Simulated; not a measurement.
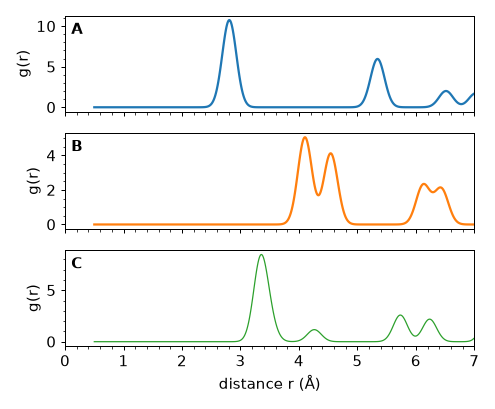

Element-resolved g(r), computed from the atomic positions of KAgSe, each distance broadened by a Gaussian of σ = 0.12 Å. Basis of the simulation: the end point of a relaxation at fixed volume with DFT r2SCAN, scalar-relativistic, plane waves, PAW.

```yaml
crystal:
  lattice:
    - [4.55248, 0.00000, 0.00000]
    - [0.00000, 4.55248, 0.00000]
    - [0.00000, 0.00000, 7.77001]
  atoms:
    - { symbol: K, position: [0.00000, 0.50000, 0.66455] }
    - { symbol: K, position: [0.50000, 0.00000, 0.33545] }
    - { symbol: Ag, position: [0.00000, 0.00000, 0.00000] }
    - { symbol: Ag, position: [0.50000, 0.50000, 0.00000] }
    - { symbol: Se, position: [0.00000, 0.50000, 0.21393] }
    - { symbol: Se, position: [0.50000, 0.00000, 0.78607] }
```

Q: The panels are unlabelled. Name the pair for each.

A: panel A is Ag–Se (first distance 2.82 Å); panel B is K–K (first distance 4.11 Å); panel C is K–Se (first distance 3.35 Å).

Q: Tabulate the first and second shells, merging distances less than 0.12 Å apart and averaging over sites.

A:
```json
{"pair": "Ag–Se", "first shell (Å)": "2.82", "neighbours in it": "4 Se per Ag", "second shell (Å)": "5.35", "neighbours in the second": "8"}
{"pair": "K–K", "first shell (Å)": "4.11", "neighbours in it": "4 K per K", "second shell (Å)": "4.55", "neighbours in the second": "4"}
{"pair": "K–Se", "first shell (Å)": "3.35", "neighbours in it": "4 Se per K", "second shell (Å)": "3.50", "neighbours in the second": "1"}
```

The r2SCAN fixed-volume relaxation behind this (6 atoms in its input) took 1.8 min of wall time on one thread of Arm Neoverse V2. Launch command: `dft run input.yaml --threads 1 --pin off --max-ram 2560MiB --backend cpu --events-out ev --progress --plain --runs-dir out`. The host was shared, and the program was a development build.
